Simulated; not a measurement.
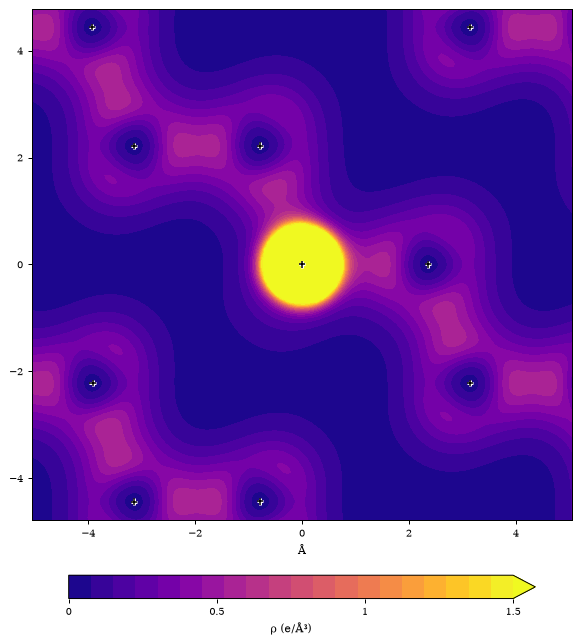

The valence pseudo-density on a plane through atoms (crosses mark nuclei in the plane).

These are results of DFT PBEsol, scalar-relativistic, plane waves, PAW, not measurements.

Candidates:
A. MnSi$_{31}$ (cell with a defect), a = 9.41 Å, b = 9.41 Å, c = 9.41 Å, α = 109.47°, β = 109.47°, γ = 109.47°. Spin-polarised.
B. BaPbO$_{3}$, a = 6.15 Å, b = 8.70 Å, c = 6.21 Å, α = 90.00°, β = 90.00°, γ = 90.00°. Space group Imma; changed on purpose from its base cell (volume × 1.06, shape and atoms relaxed); computed pressure about −6 GPa in this cell.
C. Nb$_{2}$O$_{5}$, a = 12.87 Å, b = 3.82 Å, c = 4.08 Å, α = 90.00°, β = 90.68°, γ = 90.00°. Space group C2/m; a structure from a database of computed crystals, not necessarily the ambient phase; changed on purpose from its base cell (strain along c alone, the other axes held, atoms relaxed: +3.0 %); computed pressure about −3 GPa in this cell.

Q: Which system is this?

A: Candidate A: MnSi$_{31}$ on the (001) plane of the calculation cell, which holds Mn and Si. Si–Si (2.35 Å): ρ at the midpoint is about 0.55 e/Å³. Mn–Si (2.36 Å): ρ is about 0.54 e/Å³ halfway.

Wall time of the runs: PBEsol fixed-volume relaxation (10 atoms), 64 s on 2 threads of virtual AMD Turin (Zen 5); PBEsol relaxation (2 runs, 7 to 32 atoms), 60 to 73 s each on 2 to 4 threads of Arm Neoverse V2. The times give a sense of scale, and aren't a controlled comparison. The hosts were shared, and the program was a development build.
